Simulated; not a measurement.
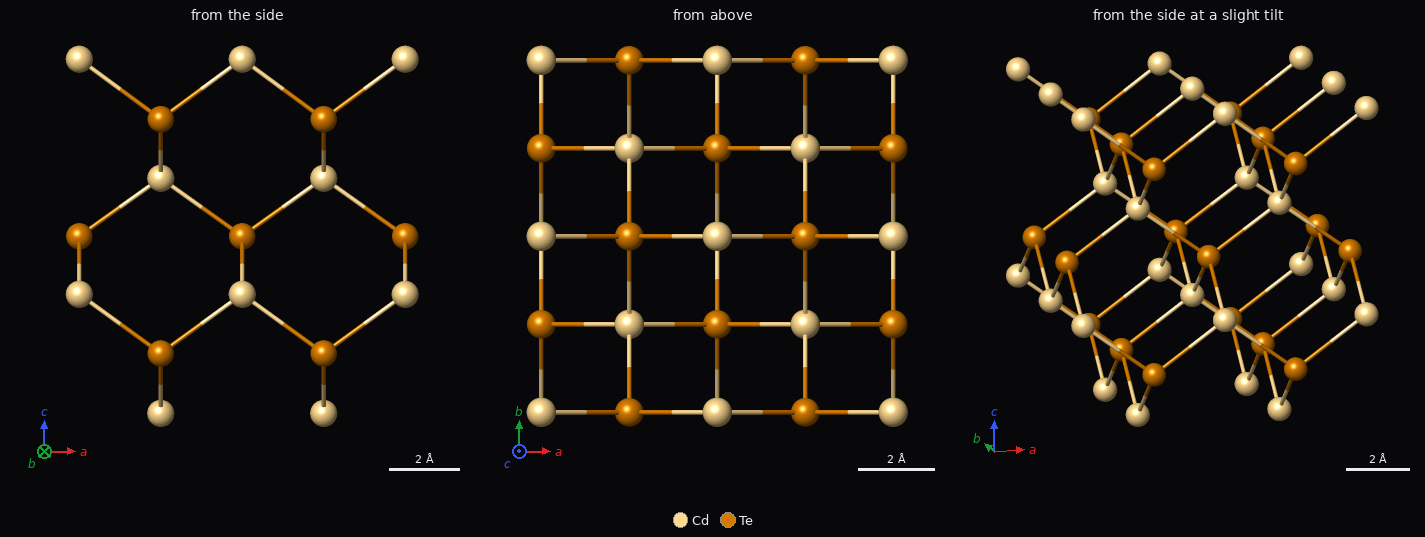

A ball-and-stick picture of a periodic slab, seen from the side, from above and from the side at a slight tilt. The surface normal points up in side views; the vacuum is left out. 2×2 cells are drawn in the plane, with atoms at the edges repeated.

The cell holds 4 Cd, 3 Te. The slab was cut from bulk CdTe (F-43m).

Question: Name the terminations.

Answer: The top face ends in Cd, the bottom face in Cd. The two faces are alike.

Question: What is the thickness of the slab?

Answer: About 10 Å from the lowest to the highest atom.

Question: State the number of planes and their content from above.

Answer: Seven planes: Cd / Te / Cd / Te / Cd / Te / Cd.

Question: Name the surface by its Miller indices.

Answer: (1 0 0).

Origin of the cell: a structure based on an entry of the Crystallography Open Database, from which, or from its relaxed cell, a slab was cut. The atoms were relaxed in a fixed cell with DFT PBE, scalar-relativistic, plane waves, PAW.

Time and hardware: the PBE relaxation behind this (7 atoms in its input) took 5.6 min of wall time on one thread of virtual AMD Turin (Zen 5), with a peak memory of 1.1 GiB. The host was shared, so the time is rough. The program was a development build.
